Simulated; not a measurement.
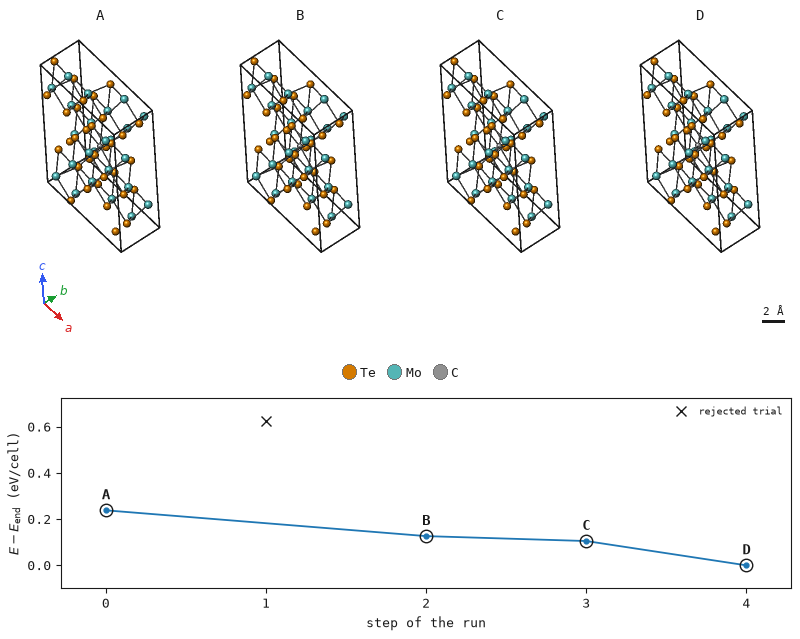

Frames of a relaxation of a defect cell of composition Te$_{32}$Mo$_{16}$C, marked on the history of the run. A ball-and-stick model of the cell of the calculation (origin shifted), seen slightly off an axis.

Case: C interstitial, charge +0, atoms relaxed at the host's cell.

Theory: DFT PBE+D3(BJ), scalar-relativistic, plane waves, PAW. Settings: plane-wave cutoff 420 eV; k-point mesh 2 × 2 × 2; occupations gaussian; smearing width 0.01 eV; mesh shifted by (0.5, 0.5, 0.5); no spin polarisation; atoms relaxed in a fixed cell; force threshold 0.025 eV/Å; at most 45 steps.

Describe the path.

Answer. The run was cut off at its time limit before the relaxation converged, so the last structure is only a point on the way. Over 3 accepted moves (4 points after the start) the energy falls by 0.238 eV per cell of the calculation. Largest force component: 0.36 eV/Å at the start, 0.9 eV/Å at the end. The line search rejected the trial step at point 1 of the run, counted from 0. The largest move is that of the C atom, 0.22 Å along [−1 −1 0]. By element the largest moves are C 0.22 Å, Te 0.11 Å, Mo 0.05 Å. The cell stays as it was. Near-neighbour distances that change, for instance: C–Te 2.836 → 2.661 Å, C–Te 2.836 → 2.918 Å, Mo–Te 2.717 → 2.766 Å, Mo–Te 2.717 → 2.731 Å. Among the angles between lasting bonds that change: Te–Mo–Te 80.1° → 77.1°, Te–Mo–Te 84.1° → 86.2°. From step 0 to 2: Te atoms move most (0.06 Å), energy −0.112 eV per cell of the calculation. From step 2 to 3: the C atom moves most (0.07 Å), energy −21.3 meV per cell of the calculation. From step 3 to 4: the C atom moves most (0.15 Å), energy −0.105 eV per cell of the calculation.

```
step  E − E(0), meV/atom  largest force component, eV/Å      note
   0                0.00                         0.3631          
   1                7.91                         1.0320  rejected
   2               -2.28                         0.1352          
   3               -2.72                         0.3255          
   4               -4.86                         0.9011
```

The PBE+D3(BJ) relaxation behind this (49 atoms in its input) was stopped at its time limit after 19 min of wall time on 4 threads of Arm Neoverse V1, with a peak memory of 5.9 GiB. Launch command: `dft run input.yaml --threads 4 --pin off --max-ram 10240MiB --backend cpu --events-out ev --progress --plain --runs-dir out`. The machine was shared with other jobs. The program was a development build.
